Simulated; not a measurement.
System: ZrO₂.

Input

```
crystal:
  lattice:
    - [5.0791144428, 0.0, 0.0]
    - [0.0, 5.1319900297, 0.0]
    - [-0.836304159, 0.0, 5.184134389]
  atoms:
    - { symbol: Zr, position: [0.2762, 0.4603, 0.709] }
    - { symbol: Zr, position: [0.7238, 0.9603, 0.791] }
    - { symbol: Zr, position: [0.7238, 0.5397, 0.291] }
    - { symbol: Zr, position: [0.2762, 0.0397, 0.209] }
    - { symbol: O, position: [0.0694, 0.1685, 0.8463] }
    - { symbol: O, position: [0.9306, 0.6685, 0.6537] }
    - { symbol: O, position: [0.9306, 0.8315, 0.1537] }
    - { symbol: O, position: [0.0694, 0.3315, 0.3463] }
    - { symbol: O, position: [0.449, 0.7441, 0.9792] }
    - { symbol: O, position: [0.551, 0.2441, 0.5208] }
    - { symbol: O, position: [0.551, 0.2559, 0.0208] }
    - { symbol: O, position: [0.449, 0.7559, 0.4792] }
hamiltonian:
  xc: pbesol
  pseudopotentials: { kind: paw_fr }
magnetization:
  noncollinear: true
  spin_orbit: true
kpoints:
  mp_grid: { grid: [5, 5, 5] }
scf:
  occupations: { method: fermi_dirac, width: 0.05 }
output:
  forces: true
  stress: true
  eigenvalues: true
  write_density: true
  write_potential: true
  elf: true
  volumetric_format: npy
```

Launched as:

```sh
dft run input.yaml --threads 2 --pin off --max-ram 5120MiB --backend cpu --events-out ev --progress --plain --runs-dir out
```

Below, planes, directions and counts refer to the conventional cell (a = 5.08 Å, b = 5.13 Å, c = 5.25 Å, α = 90.00°, β = 99.16°, γ = 90.00°).

Space group P2₁/c; not relaxed (largest force 0.3 eV/Å); computed pressure about 9 GPa in this cell.

Level of theory: Kohn-Sham DFT of a periodic cell, PBEsol, spin-orbit coupling, built-in PAW.

Q: Predict the valence pseudo-density and electron localisation function between the atoms.

A: Zr–O (2.12 Å): the density is about 0.64 e/Å³ at the midpoint; the ELF peaks at about 0.85 in the valence shell of O, 0.6 Å from its nucleus, and drops to about 0.20 between the two atoms: no localised pair shows between them.

Q: Does the calculation make it a metal, or give it a gap?

A: It is gapped, with a Kohn–Sham gap of 3.8 eV at the computed k-points (the band edges may lie off the mesh, which would make the gap smaller).

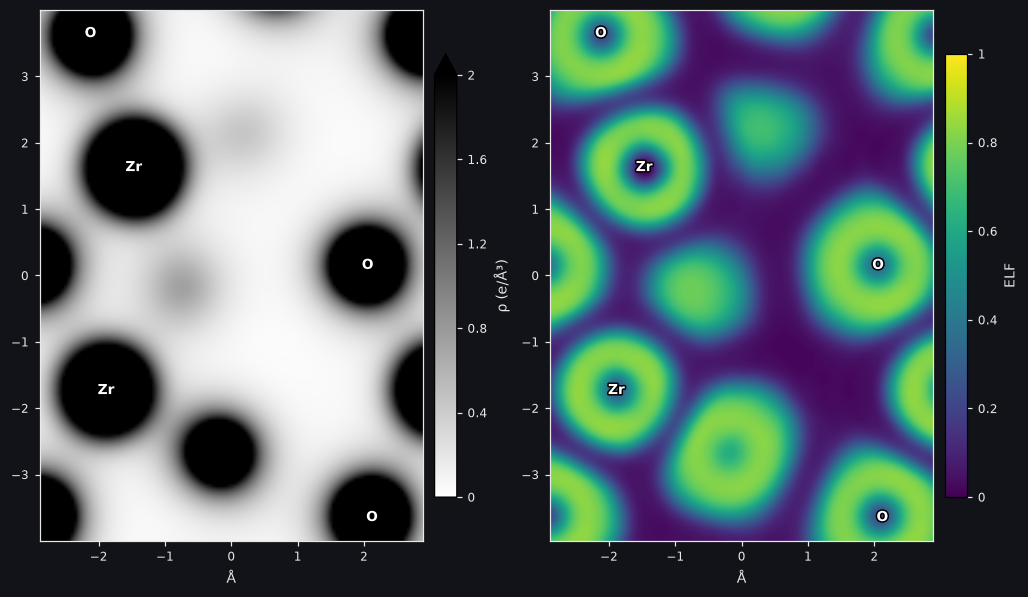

Computed valence pseudo-density and electron localisation function on the (011) plane of the conventional cell, in this order. Atoms just off the plane (O, 0.3 Å away) can leave unmarked features too.

In a PAW calculation such maps are meaningful between the atoms, not at the nuclei.

Run time: the PBEsol single point with spin-orbit coupling behind this (12 atoms in its input) took 2.5 min on 2 threads of Intel Xeon Platinum 8259CL (Skylake/Cascade Lake). The host was shared, so the time is rough. The program was a development build.
